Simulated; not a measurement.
## Geometry relaxation of SiO$_{2}$

System: SiO$_{2}$ (P4₂/nmc, 12 atoms in the cell).
Method: DFT r2SCAN, scalar-relativistic, plane waves, PAW, no spin polarisation.

The structure derives from a Materials Project entry. It belongs to a series of runs on one base structure; here: 4 of 4 Zr sites taken by Si, cell and atoms relaxed.

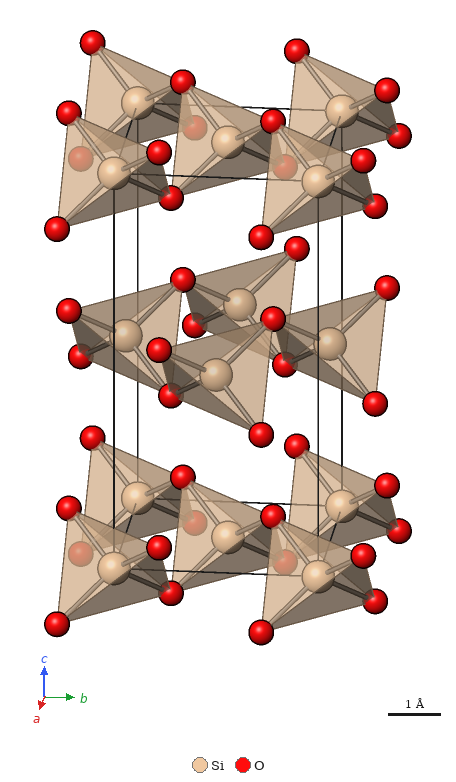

The starting structure (polyhedral view of the cell of the calculation, seen at an oblique angle; polyhedra are completed across the faces of the cell).

### The input
```yaml
crystal:
  lattice:
    - [2.8260942173, -2.8260942173, 0.0]
    - [2.8260942173, 2.8260942173, 0.0]
    - [0.0, 0.0, 8.1833104371]
  atoms:
    - { symbol: Si, position: [0.5, 0.5, 0.0] }
    - { symbol: Si, position: [0.0, 0.0, 0.0] }
    - { symbol: Si, position: [0.0, 0.5, 0.5] }
    - { symbol: Si, position: [0.5, 0.0, 0.5] }
    - { symbol: O, position: [0.75, 0.25, 0.397979969] }
    - { symbol: O, position: [0.25, 0.75, 0.397979969] }
    - { symbol: O, position: [0.25, 0.75, 0.897979969] }
    - { symbol: O, position: [0.75, 0.25, 0.897979969] }
    - { symbol: O, position: [0.75, 0.75, 0.602020031] }
    - { symbol: O, position: [0.25, 0.25, 0.602020031] }
    - { symbol: O, position: [0.25, 0.25, 0.102020031] }
    - { symbol: O, position: [0.75, 0.75, 0.102020031] }
basis:
  ecutwfc: 500
kpoints:
  mp_grid: { grid: [6, 6, 4] }
hamiltonian:
  xc: r2scan
scf:
  occupations: { method: gaussian, width: 0.02 }
output:
  forces: true
  stress: true
  eigenvalues: true
  write_density: true
  write_potential: true
  elf: true
  volumetric_format: npy
relax:
  adjacent_minimum: "off"
  f_tol: 0.015
  max_steps: 60
  cell: { stress_tol: 0.15 }
```

Run as:
```bash
dft run input.yaml --threads 2 --pin off --max-ram 5120MiB --backend cpu --events-out ev --progress --plain --runs-dir out
```

### Output
```
Engine: dft, aarch64-unknown-linux-gnu
Pseudopotentials: kind: paw
Pseudopotential: Si, paw, valence charge 4, recommended cutoff 500 eV (meta_gga), Si.paw
Pseudopotential: O, paw, valence charge 6, recommended cutoff 500 eV (meta_gga), O.paw
Functional definition: r2SCAN
  parameter k0 = 0.174
  parameter k1 = 0.065
  parameter a1 = 4.9479
  exchange = r2scan_x(k0 = k0, k1 = k1, a1 = a1)
  correlation = r2scan_c
Crystal: 12 atoms, lattice volume = 130.717 Å³
Basis set: ecut = 500 eV, 3325 PW (Γ), exchange–correlation on 120×120×240 points (64 copies of the dense FFT grid, shifted against one another)
Bands: 44, of which v1, the nominal top of the filled ones, is band 32 counted from 1 (31 counted from 0)
Symmetry: 32 space group operations
Space group: P42/nmc (ITA 137), of the structure as read, at distance tolerance 5.1e-5 Å
k-points: 30 of 144
Non-local potential: Si, projectors of the file, l = 0: 2, l = 1: 2, l = 2: 2
Non-local potential: O, projectors of the file, l = 0: 2, l = 1: 2, l = 2: 1
PAW form: soft (Blöchl's): semilocal exchange-correlation on the pseudo side does not see the compensation charge
PAW frozen core: Si, regenerated for the run's functional (the file was generated under x = pbe(κ = 0.804, μ = 0.2195149727645171), c = pbe(β = 0.06672455060314922))
PAW frozen core: O, regenerated for the run's functional (the file was generated under x = pbe(κ = 0.804, μ = 0.2195149727645171), c = pbe(β = 0.06672455060314922))
PAW one-centre angular grid: Si, 302 points (default); XC on 160 Gauss nodes
PAW one-centre angular grid: O, 302 points (default); XC on 160 Gauss nodes
Initial density: superposition of atomic densities (neutral atoms: chi_scale 0, normalization atom), corrected by the library's trained network
Initial wavefunctions: pseudopotential atomic-orbital guess
Functional: x = r2scan, c = r2scan; τ floored in thin density (d = 2e-4 eV/Å³)
SCF iter   1: F=—  HF=-7117.088493 eV  |F-HF|=—  |Δ(HF+E_count)|=         —  Δρ=8.39e-3  dr2=9.98e-2  dr2_τ=1.05e0  ethr=1.77e-3  ⟨swp⟩=7.1  Hψ=6431  notcnv=0  defer=28
preconditioner: auto → Resta (q_TF=auto, 2.422 Å⁻¹)  ε∞=3.1  [insulator: Δε(μ)=5.954 eV  Ē_g=17.902 eV  σ=0.020 eV  W_gap=1.00  n_scr=38 (ndim 8)  ℏωp=26.0 eV  f_vac=0.005  D(μ)=0.00/eV (n_scr^D=0)  ε∞_Penn≈3.1]
SCF iter   2: F=—  HF=-7117.422423 eV  |F-HF|=—  |Δ(HF+E_count)|=   3.34e-1  Δρ=5.27e-3  dr2=2.62e-2  dr2_τ=2.12e-3  ethr=1.56e-4  ⟨swp⟩=3.0  Hψ=2960  notcnv=0  defer=140
SCF iter   3: F=—  HF=-7117.418433 eV  |F-HF|=—  |Δ(HF+E_count)|=   3.99e-3  Δρ=7.85e-4  dr2=7.92e-4  dr2_τ=1.79e-4  ethr=4.09e-5  ⟨swp⟩=2.2  Hψ=2132  notcnv=0  defer=140
SCF iter   4: F=—  HF=-7117.418375 eV  |F-HF|=—  |Δ(HF+E_count)|=   5.81e-5  Δρ=2.23e-4  dr2=2.69e-5  dr2_τ=3.84e-6  ethr=1.24e-6  ⟨swp⟩=2.3  Hψ=2136  notcnv=0  defer=140
SCF iter   5: F=—  HF=-7117.418389 eV  |F-HF|=—  |Δ(HF+E_count)|=   1.45e-5  Δρ=7.49e-5  dr2=7.21e-6  dr2_τ=3.30e-7  ethr=4.21e-8  ⟨swp⟩=2.0  Hψ=2080  notcnv=0  defer=140
SCF iter   6: F=—  HF=-7117.418389 eV  |F-HF|=—  |Δ(HF+E_count)|=   5.87e-7  Δρ=1.67e-5  dr2=3.82e-7  dr2_τ=6.68e-9  ethr=1.13e-8  ⟨swp⟩=3.0  Hψ=2479  notcnv=0  defer=140
SCF iter   7: F=-7117.418389 eV  HF=-7117.418389 eV  |F-HF|=2.94e-9  |Δ(HF+E_count)|=   4.60e-8  Δρ=1.49e-6  dr2=2.51e-9  dr2_τ=2.23e-10  ethr=1.56e-10  ⟨swp⟩=17.1  Hψ=9997  notcnv=0
SCF 1 converged in 7 iterations: F = -7117.418389 eV  dr2 = 2.51e-9
  greatest PAW one-centre occupation: 0.871 electrons in one spin orbital (limit 2), on the O atom at site 11 (counted from 0), in its partial waves of l = 0
relax step   1: F+E_penalty+E_count = -7117.41838894 eV  Δ(F+E_penalty+E_count) = +0.000e0 eV  max|allowed force component| = 8.821e-3 eV/Å  Δτ_max = 0.0000 Å  P = +0.010 GPa  Ω = 130.717 Å³  (7 SCF iters, dr2 threshold 1.00e-7 eV, accepted)
Initial density: handed on by an earlier stage of this run
Initial wavefunctions: pseudopotential atomic-orbital guess (no wavefunctions were taken with the density)
iter 1 solved again at ethr=2.25e-7 eV; its pass at ethr=3.10e-3 eV (dr2=1.44e-4 eV) is discarded
SCF iter   1: F=—  HF=-7117.418390 eV  |F-HF|=—  |Δ(HF+E_count)|=         —  Δρ=1.97e-6  dr2=4.19e-9  dr2_τ=4.47e-10  ethr=2.25e-7  ⟨swp⟩=4.4  Hψ=10352  notcnv=0
eigensolver tolerance schedule: the retry pair's looser diagonalisation over-reported the residual by 34322.87 of it (diagonalisation noise at an unbounded share of the residual, at the tolerance the schedule requests for it); recorded, not acted on — ethr = c·dr2/N_el stays at c = 1.0e-1
preconditioner: auto → Resta (q_TF=auto, 2.422 Å⁻¹)  ε∞=3.1  [insulator: Δε(μ)=5.935 eV  Ē_g=17.822 eV  σ=0.020 eV  W_gap=1.00  n_scr=38 (ndim 8)  ℏωp=26.0 eV  f_vac=0.010  D(μ)=0.00/eV (n_scr^D=0)  ε∞_Penn≈3.1]
SCF iter   2: F=—  HF=-7117.418389 eV  |F-HF|=—  |Δ(HF+E_count)|=   1.49e-6  Δρ=1.56e-6  dr2=2.10e-9  dr2_τ=4.40e-10  ethr=6.55e-12  ⟨swp⟩=3.8  Hψ=3160  notcnv=0
SCF iter   3: F=-7117.418389 eV  HF=-7117.418389 eV  |F-HF|=5.36e-10  |Δ(HF+E_count)|=  2.46e-10  Δρ=7.36e-7  dr2=5.90e-10  dr2_τ=3.08e-11  ethr=1.69e-12  ⟨swp⟩=9.3  Hψ=6900  notcnv=0
SCF 2 converged in 3 iterations: F = -7117.418389 eV  dr2 = 5.90e-10
  greatest PAW one-centre occupation: 0.871 electrons in one spin orbital (limit 2), on the O atom at site 9 (counted from 0), in its partial waves of l = 0
relax step   2: F+E_penalty+E_count = -7117.41838894 eV  Δ(F+E_penalty+E_count) = -2.929e-10 eV  max|allowed force component| = 8.809e-3 eV/Å  Δτ_max = 0.0000 Å  P = +0.009 GPa  Ω = 130.717 Å³  stress off target by 6.98e-2 GPa  SCF on the basis re-selected at this cell (its energy is not comparable with the rows above)  (3 SCF iters)
```

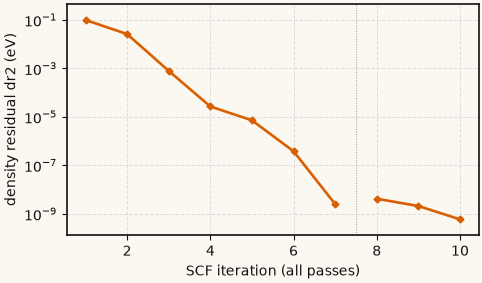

Convergence of the self-consistent field: density residual dr2 against the SCF iteration. The dotted lines part the SCF passes of the relaxation: geometry steps, rejected trials and re-solves on a re-selected basis. The passes take 7 and 3 iterations.

```
basis re-selected at this cell: Δ(F+E_penalty+E_count) = -2.929e-10 eV, ΔP = -0.000 GPa vs the last step (what re-selecting the basis moved, of the pressure what is left beyond the Pulay correction that the steps carried, after the strain that the cell walked since its last selection, with what the two solves' SCF thresholds leave and, on support functions, any second-order correction that the steps lacked; it is no measure of the basis error at this ecutwfc). This SCF's stress stands 6.98e-2 GPa from its target on what of the cell is left free (relax.cell.stress_tol is 1.50e-1 GPa) and its largest allowed force component is 8.81e-3 eV/Å (relax.f_tol is 1.50e-2 eV/Å): within both
SCF converged after 3 iterations
Free energy (F): -7117.418389 eV
Harris-Foulkes:  -7117.418389 eV  (|F-HF|=5.36e-10)
Internal energy: -7117.418389 eV  (E = F + TS)
E sigma→0 (E₀):  -7117.418389 eV
Fermi energy:    6.853331 eV
--- Per-component energies (eV) ---
  E_band       = -210.309987
  E_kinetic    = 1618.786762
  E_local      = -3440.450606  (includes V_loc(G=0)·N_el)
  E_nonlocal   = 470.733546
  E_hartree    = 1225.253880
  E_xc         = -802.007095
  E_vxc        = -1060.956915  (∫ρ·V_xc dr)
  E_paw        = -3364.900744  (= ΣΔE_a)
  E_vpaw       = -314.878852  (= ΣTr[D̂ρ^β])
  E_aug_tail   = 0.007729  (compensation charges beyond the density's cutoff)
  E_vtau       = 65.940588  (kinetic-family band-sum trace: ∫τ·v_τ [+ j·A + Jᵃ·Aᵃ] dr)
  E_ewald      = -2824.280602
  E_core_change = -0.561259  (= ΣΔE_core)
  E_smearing   = -0.000000  (= −TS)
  E_closure    = -0.000000  (closes the sum)
  Σ components = -7117.418389   (vs F -7117.418389, Δ=0.00e0)
--- Forces (eV/Å), atoms counted from 1 ---
  atom   1  Si     0.00000000     0.00000000    -0.00000000
  atom   2  Si     0.00000000     0.00000000    -0.00000000
  atom   3  Si     0.00000000    -0.00000000     0.00000000
  atom   4  Si     0.00000000    -0.00000000     0.00000000
  atom   5  O      0.00000000     0.00000000    -0.00880896
  atom   6  O      0.00000000     0.00000000    -0.00880896
  atom   7  O      0.00000000     0.00000000    -0.00880896
  atom   8  O      0.00000000     0.00000000    -0.00880896
  atom   9  O     -0.00000000     0.00000000     0.00880896
  atom  10  O     -0.00000000     0.00000000     0.00880896
  atom  11  O     -0.00000000    -0.00000000     0.00880896
  atom  12  O     -0.00000000    -0.00000000     0.00880896
  max |Σ_I F_I| component: 3.47e-18 eV/Å
--- Stress (GPa, compression-positive) ---
       -0.020675       0.000000       0.000000
        0.000000      -0.020675       0.000000
        0.000000       0.000000       0.069833
  P = ⅓ Tr σ = 0.0095 GPa (0.095 kbar)
--- Band table (eV; the first three rows and the last of 30) ---
  k-point 0: bands = ["-16.9996", "-16.8344", "-14.5664", "-14.5664", "-14.5514", "-14.5514", "-14.4378", "-14.1913", "-4.5451", "-4.5451", "-1.2185", "-1.2185", "-0.5796", "-0.5796", "-0.4601", "-0.4601", "-0.2471", "-0.0531", "-0.0531", "0.7913", "0.8257", "1.3743", "1.3743", "1.7136", "1.7136", "2.3580", "3.1860", "3.1860", "3.3145", "3.3145", "3.5212", "3.5212", "9.8210", "11.3471", "11.3984", "12.0033", "12.0033", "12.1803", "13.4335", "13.4335", "17.9372", "17.9987", "18.1881", "18.1881"]
  k-point 1: bands = ["-16.9771", "-16.8606", "-14.5642", "-14.5642", "-14.5536", "-14.5536", "-14.3999", "-14.2258", "-4.5447", "-4.5447", "-1.2261", "-1.2261", "-0.5751", "-0.5751", "-0.4649", "-0.4649", "-0.1776", "-0.0416", "-0.0416", "0.3646", "1.3184", "1.4214", "1.4214", "1.6612", "1.6612", "2.2089", "3.1803", "3.1803", "3.3233", "3.3233", "3.5127", "3.5127", "10.0280", "11.1345", "11.4655", "12.0542", "12.1945", "12.1945", "13.2010", "13.2010", "17.7278", "17.8445", "18.2350", "18.2350"]
  k-point 2: bands = ["-16.9206", "-16.9206", "-14.5589", "-14.5589", "-14.5589", "-14.5589", "-14.3111", "-14.3111", "-4.5443", "-4.5443", "-1.2336", "-1.2336", "-0.5703", "-0.5703", "-0.4702", "-0.4702", "-0.0303", "-0.0303", "0.0291", "0.0291", "1.5387", "1.5387", "1.5387", "1.5387", "1.8213", "1.8213", "3.1746", "3.1746", "3.3331", "3.3331", "3.5033", "3.5033", "10.5539", "10.5539", "11.7559", "11.7559", "12.6776", "12.6776", "12.6776", "12.6776", "17.6971", "17.6971", "18.3131", "18.3131"]
  k-point 29: bands = ["-15.3383", "-15.3383", "-15.3383", "-15.3383", "-14.9562", "-14.9562", "-14.9562", "-14.9562", "-3.7672", "-3.7672", "-3.7672", "-3.7672", "-0.7089", "-0.7089", "-0.7089", "-0.7089", "-0.0290", "-0.0290", "-0.0290", "-0.0290", "2.0556", "2.0556", "2.0556", "2.0556", "3.1414", "3.1414", "3.1414", "3.1414", "3.5403", "3.5403", "3.5403", "3.5403", "13.0864", "13.0864", "13.0864", "13.0864", "15.4008", "15.4008", "15.4008", "15.4008", "16.1699", "16.1699", "16.1699", "16.1699"]
--- Relaxed structure (1 steps of the walk, 1 accepted, 1 SCFs on fresh bases) ---
  F+E_penalty+E_count = -7117.41838894 eV   max|allowed force component| = 8.809e-3 eV/Å   (the final SCF, on the basis selected at the relaxed cell)
  cell:  # Å, volume = 130.7171 Å³
    - [2.8260942173, -2.8260942173, 0.0]
    - [2.8260942173, 2.8260942173, 0.0]
    - [0.0, 0.0, 8.1833104371]
  atoms:
    - { symbol: Si, position: [0.5000000000000001, 0.5000000000000001, 0.0] }
    - { symbol: Si, position: [0.0, 0.0, 0.0] }
    - { symbol: Si, position: [0.0, 0.5000000000000001, 0.5000000000000001] }
    - { symbol: Si, position: [0.5000000000000001, 0.0, 0.5000000000000001] }
    - { symbol: O, position: [0.7500000000000002, 0.25000000000000006, 0.397979969] }
    - { symbol: O, position: [0.25000000000000006, 0.7500000000000002, 0.397979969] }
    - { symbol: O, position: [0.25000000000000006, 0.7500000000000002, 0.8979799690000001] }
    - { symbol: O, position: [0.7500000000000002, 0.25000000000000006, 0.8979799690000001] }
    - { symbol: O, position: [0.7500000000000001, 0.7500000000000001, 0.6020200310000001] }
    - { symbol: O, position: [0.25000000000000006, 0.25000000000000006, 0.6020200310000001] }
    - { symbol: O, position: [0.25000000000000006, 0.25000000000000006, 0.10202003100000001] }
    - { symbol: O, position: [0.7500000000000001, 0.7500000000000001, 0.10202003100000001] }
```

### Trajectory as extended XYZ (Å, eV, eV/Å), 2 frames, from step=1 to step=2
```
12
Lattice="2.8261 -2.8261 0.0000 2.8261 2.8261 0.0000 0.0000 0.0000 8.1833" Properties=species:S:1:pos:R:3:forces:R:3 step=1 energy=-7117.41839 pressure_GPa=0.01
Si    2.8261    0.0000    0.0000    0.0000   0.0000   0.0000
Si    0.0000    0.0000    0.0000    0.0000   0.0000   0.0000
Si    1.4130    1.4130    4.0917    0.0000   0.0000   0.0000
Si    1.4130   -1.4130    4.0917    0.0000   0.0000   0.0000
O     2.8261   -1.4130    3.2568    0.0000   0.0000  -0.0088
O     2.8261    1.4130    3.2568    0.0000   0.0000  -0.0088
O     2.8261    1.4130    7.3484    0.0000   0.0000  -0.0088
O     2.8261   -1.4130    7.3484    0.0000   0.0000  -0.0088
O     4.2391    0.0000    4.9265    0.0000   0.0000   0.0088
O     1.4130    0.0000    4.9265    0.0000   0.0000   0.0088
O     1.4130    0.0000    0.8349    0.0000   0.0000   0.0088
O     4.2391    0.0000    0.8349    0.0000   0.0000   0.0088
12
Lattice="2.8261 -2.8261 0.0000 2.8261 2.8261 0.0000 0.0000 0.0000 8.1833" Properties=species:S:1:pos:R:3:forces:R:3 step=2 energy=-7117.41839 pressure_GPa=0.01
Si    2.8261    0.0000    0.0000    0.0000   0.0000   0.0000
Si    0.0000    0.0000    0.0000    0.0000   0.0000   0.0000
Si    1.4130    1.4130    4.0917    0.0000   0.0000   0.0000
Si    1.4130   -1.4130    4.0917    0.0000   0.0000   0.0000
O     2.8261   -1.4130    3.2568    0.0000   0.0000  -0.0088
O     2.8261    1.4130    3.2568    0.0000   0.0000  -0.0088
O     2.8261    1.4130    7.3484    0.0000   0.0000  -0.0088
O     2.8261   -1.4130    7.3484    0.0000   0.0000  -0.0088
O     4.2391    0.0000    4.9265    0.0000   0.0000   0.0088
O     1.4130    0.0000    4.9265    0.0000   0.0000   0.0088
O     1.4130    0.0000    0.8349    0.0000   0.0000   0.0088
O     4.2391    0.0000    0.8349    0.0000   0.0000   0.0088
```

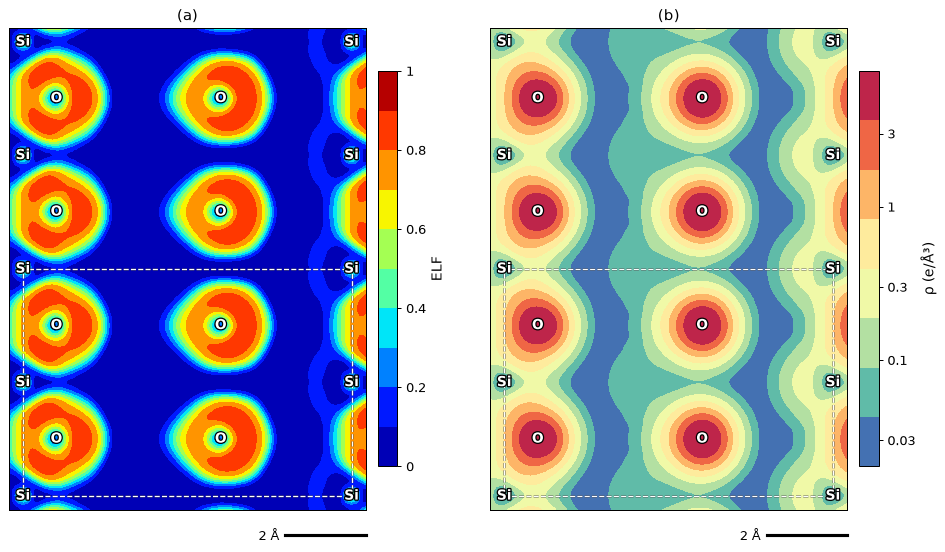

(a) ELF; (b) valence pseudo-density on the (11̄0) plane of the calculation cell. Atoms in the plane: Si and O. Away from the nuclei the density in this plane falls to 0.02 e/Å³ at its lowest. The fields are those of the smooth PAW valence density.

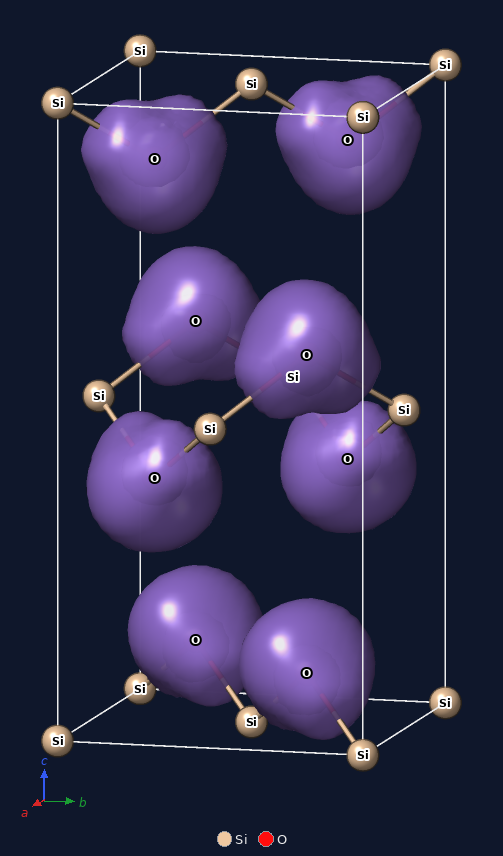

Isosurface of the ELF at 0.75 (purple), seen slightly off an axis. Only the valence region is drawn (cores and ρ < 0.01 e/Å³ removed). Sticks mark near contacts. The outline is the calculation cell. Along the contacts the grid gives the following. Si–O (1.64 Å): the ELF peaks at about 0.85 between the atoms, which marks a polar covalent bond.

### Key numbers

| quantity | value |
| --- | --- |
| outcome | converged |
| space group (tolerance 0.01 Å) | P4₂/nmc (137) |
| electrons treated | 64 |
| free energy | −7117.4184 eV |
| Fermi energy | 6.853 eV |
| gap on the k-point mesh | 5.94 eV |
| pressure | 0.01 GPa |
| final volume | 130.72 Å³ |
| largest force (length of the vector) at the end | 0.009 eV/Å |
| final cell | a = 3.997 Å, b = 3.997 Å, c = 8.183 Å, α = 90.00°, β = 90.00°, γ = 90.00° |
| hardware | 2 threads of Arm Neoverse V2, 128 GiB of memory available, shared host |
| wall time | 25 s (CPU time 49 s) |
| peak memory | 0.68 GiB |
